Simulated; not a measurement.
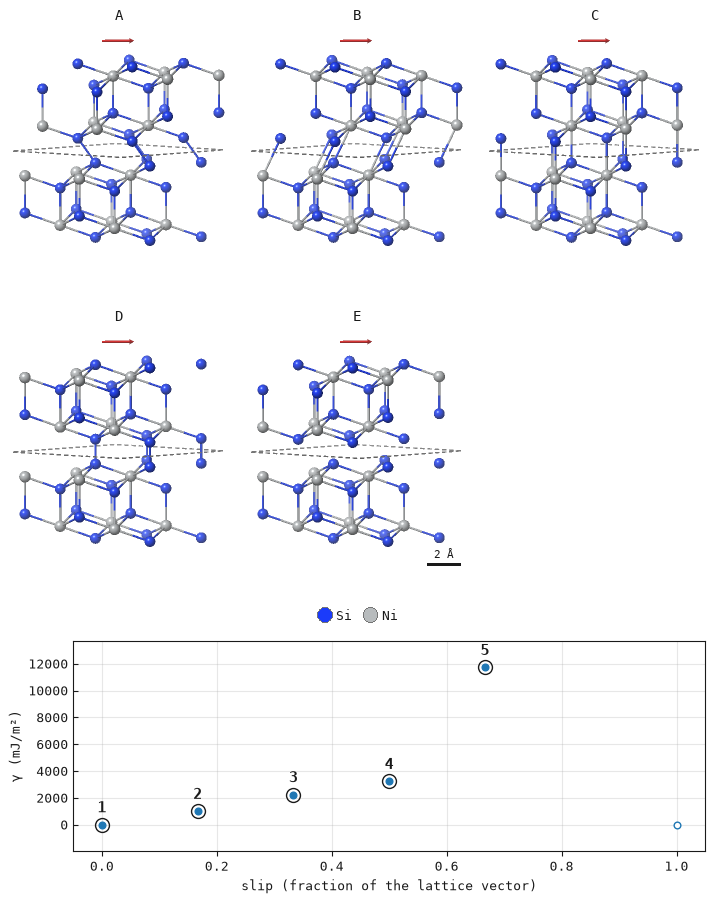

A crystal of Si2Ni (Fm-3m): the crystal above a cut along the (1 1 1) plane of the conventional cell (between a plane of Si below and one of Si above, 1.56 Å apart) is slid rigidly by fractions of an in-plane lattice vector 6.60 Å long (a generalised stacking fault). One cut stands in each cell, which starts 9.3 Å high; nothing is relaxed, and the dashed outline marks the cut, the arrow on top the direction of slip. The frames are shuffled; the numbered points of the plot belong to them. Hollow markers are points alike by symmetry, not computed again. The picture is a ball-and-stick view of the layers on both sides of the cut, seen from the side, nearly along the cut plane.

The calculation used DFT PBEsol, scalar-relativistic, plane waves, PAW. Settings: plane-wave cutoff 420 eV; k-point mesh 14 × 14 × 5; occupations gaussian; smearing width 0.15 eV; no spin polarisation. Energies (free energies at the smearing named) are counted from the relaxed crystal.

Q: Match the frames to the points.

A: Point 1 is frame C (the slip 0.00, 0 mJ/m²); 2 is frame B (the slip 0.167, 1000 mJ/m²); 3 is frame E (the slip 0.333, 2242 mJ/m²); 4 is frame A (the slip 0.50, 3227 mJ/m²); 5 is frame D (the slip 0.667, 11722 mJ/m²). The curve starts and ends at zero, since a full lattice vector restores the crystal. Its highest computed point is 11722 mJ/m² at slip 0.667. The points are too sparse to place its extrema closely. Relaxation across the fault would lower the values.

Limits of the set-up: an element that often carries a moment was run without spin polarisation.

Time and hardware: 5 of the runs behind this (PBEsol single point; inputs of 9 atoms) needed 15 to 54 s of wall time each (median 51 s), on 2 threads of Arm Neoverse V2 or Intel Xeon Platinum 8259CL (Skylake/Cascade Lake). Launch command: `dft run input.yaml --threads 2 --pin off --max-ram 5120MiB --backend cpu --events-out ev --progress --plain --runs-dir out`. The hosts were shared, so the times are rough. The program was a development build.
